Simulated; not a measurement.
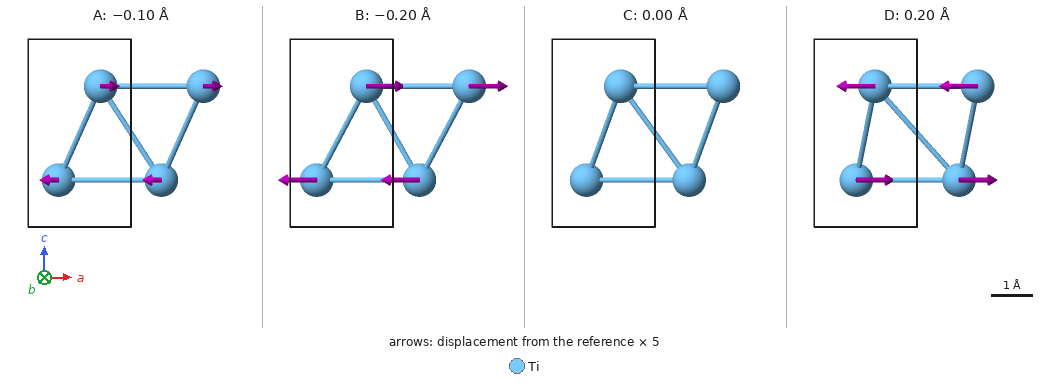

A scan of solid Ti (P6_3/mmc): a normal mode at the zone centre (one arbitrary combination within a set of 2 degenerate modes) is frozen in with the cell fixed, the amplitude being the largest displacement of an atom. Style: ball-and-stick. Shown: the cell of the calculation, repeated 2 × 2 × 1 with one cell outlined, along the b axis. Purple arrows: displacements from the reference.

Method: DFT PBE, scalar-relativistic, plane waves, PAW. (plane-wave cutoff 420 eV; k-point mesh 24 × 24 × 14; occupations gaussian; smearing width 0.15 eV; no spin polarisation). Energies (free energies at the smearing named) are counted from the relaxed crystal.

Q: Order these geometries by energy, lowest first.

A: Lowest first: C (the amplitude 0.00 Å, 0.0 meV/cell), A (the amplitude −0.10 Å, 29.4 meV/cell), D (the amplitude 0.20 Å, 96.0 meV/cell), B (the amplitude −0.20 Å, 103.3 meV/cell). Over the whole scan: the harmonic wavenumber of the mode is 130 cm⁻¹, a stable vibration. Of the computed points the lowest is at the amplitude 0.00 Å, 0.0 meV/cell. The well is nearly symmetric. At the highest point the shortest interatomic distance is 2.67 Å, against 2.88 Å in the reference.

Wall time of the runs, where recorded: PBE single point (10 runs, 2 atoms), 17 to 30 s each on 1 to 2 threads; PBE phonon run, 71 s on 2 threads. They ran on Arm Neoverse V1 or Arm Neoverse V2. Each time covers all that its run computed. The hosts were shared with other jobs. The program was a development build.
